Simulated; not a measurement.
Consider CdH8C2S2N4Cl2.

```
CELL_PARAMETERS angstrom
13.11000 0.00000 0.00000
0.00000 5.81300 0.00000
0.00000 0.00000 6.48200
ATOMIC_POSITIONS crystal
Cd 0.00000 0.25472 0.99018
Cd 0.50000 0.74528 0.49018
H 0.58603 0.40433 0.93633
H 0.91397 0.59567 0.43633
H 0.41397 0.40433 0.93633
H 0.08603 0.59567 0.43633
H 0.61640 0.10993 0.92203
H 0.88360 0.89007 0.42203
H 0.38360 0.10993 0.92203
H 0.11640 0.89007 0.42203
H 0.70961 0.67573 0.96927
H 0.79039 0.32427 0.46927
H 0.29039 0.67573 0.96927
H 0.20961 0.32427 0.46927
H 0.83780 0.60672 0.92892
H 0.66220 0.39328 0.42892
H 0.16220 0.60672 0.92892
H 0.33780 0.39328 0.42892
C 0.73804 0.33321 0.92349
C 0.76196 0.66679 0.42349
C 0.26196 0.33321 0.92349
C 0.23804 0.66679 0.42349
S 0.82576 0.11530 0.88315
S 0.67424 0.88470 0.38315
S 0.17424 0.11530 0.88315
S 0.32576 0.88470 0.38315
N 0.63956 0.27666 0.93165
N 0.86044 0.72334 0.43165
N 0.36044 0.27666 0.93165
N 0.13956 0.72334 0.43165
N 0.76357 0.55353 0.94145
N 0.73643 0.44647 0.44145
N 0.23643 0.55353 0.94145
N 0.26357 0.44647 0.44145
Cl 0.00000 0.23716 0.39099
Cl 0.50000 0.76284 0.89099
Cl 0.00000 0.68930 0.92430
Cl 0.50000 0.31070 0.42430
```

Space group Pmn2₁.

Theory: DFT, PBE, plane-wave PAW, default files, scalar-relativistic.

**What can the converged valence pseudo-density and electron localisation function tell about the bonding?**

N–H (1.02 Å): ρ at the midpoint is about 2.9 e/Å³; the ELF climbs to about 1 towards the hydrogen, as it does in any bond to H; an ordinary covalent bond to hydrogen.
C–N (1.33 Å): ρ at the midpoint is about 2.5 e/Å³; the ELF peaks at about 0.90 between the atoms (localised, covalent bonding).

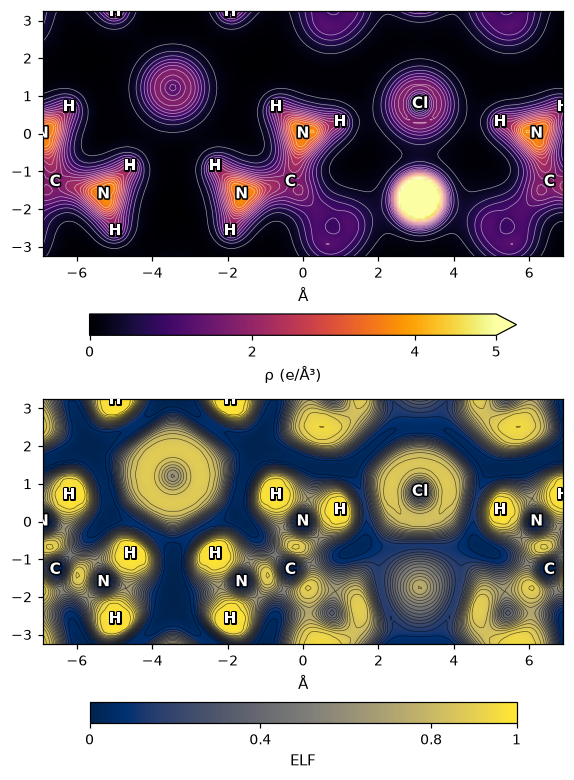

Computed valence pseudo-density and electron localisation function on the (001) plane of the conventional cell, in this order. Atoms just off the plane (Cd, 0.3 Å away, S, 0.4 Å away and Cl, 0.3 Å away) can leave unmarked features too.

Core electrons are frozen (PAW), and the valence fields are smoothed inside the atomic spheres.

Time and hardware: the run behind this (38 atoms in its input) took 5.7 min on 4 threads of Arm Neoverse V1, with a peak memory of 2.2 GiB. Command: `dft run input.yaml --threads 4 --pin off --max-ram 8192MiB --backend cpu --events-out ev --progress --plain --runs-dir out`. The host was shared, so the time is rough. The program was a development build.
